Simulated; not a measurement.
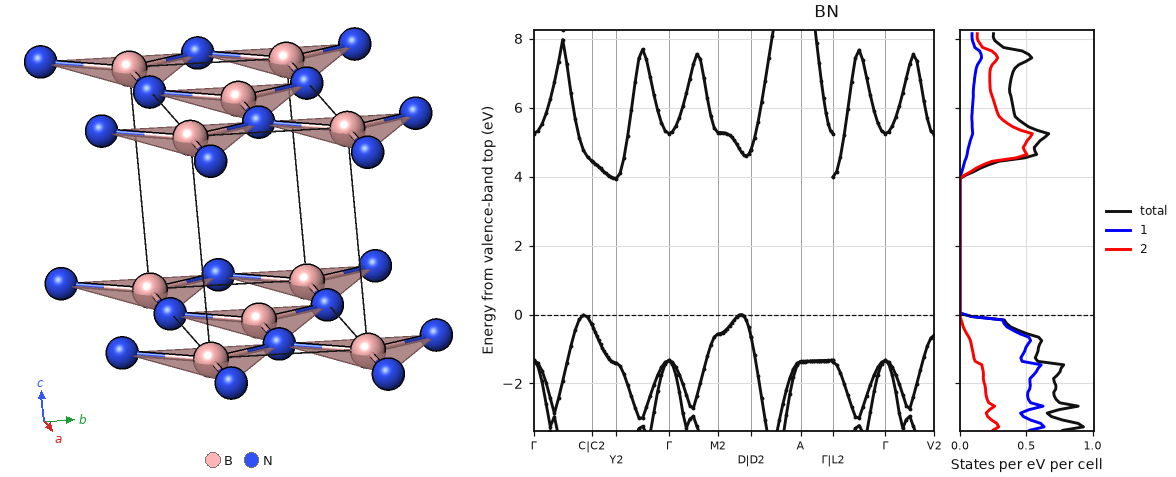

Band structure and density of states, beside the structure. Energies are counted from the top of the valence band. The partial curves are projected on Löwdin-orthogonalised atomic shells.

System: BN, space group Cm (No. 8), 2 atoms in the cell; a = 2.50 Å, b = 2.50 Å, c = 3.49 Å, α = 90.31°, β = 110.65°, γ = 120.00°.

Method: DFT PBEsol+D3(BJ), scalar-relativistic, plane waves, PAW, no spin polarisation, 12×12×12 k mesh, 420 eV cutoff.

Q: Assign each number in the legend. The candidates: B, N.

A: 1 is N; 2 is B.

Q: What does the band structure say about the gap?

A: A wide-gap semiconductor or insulator. The gap along this path is 3.94 eV and indirect, from the valence-band top between M2 and D to the conduction-band bottom at Y2; the smallest direct gap is 4.64 eV, between Γ and C.

Run time: the PBEsol+D3(BJ) single point behind this (2 atoms in its input) took 76 s on one thread of Arm Neoverse V1, with a peak memory of 0.54 GiB. The host was shared, and the program was a development build.
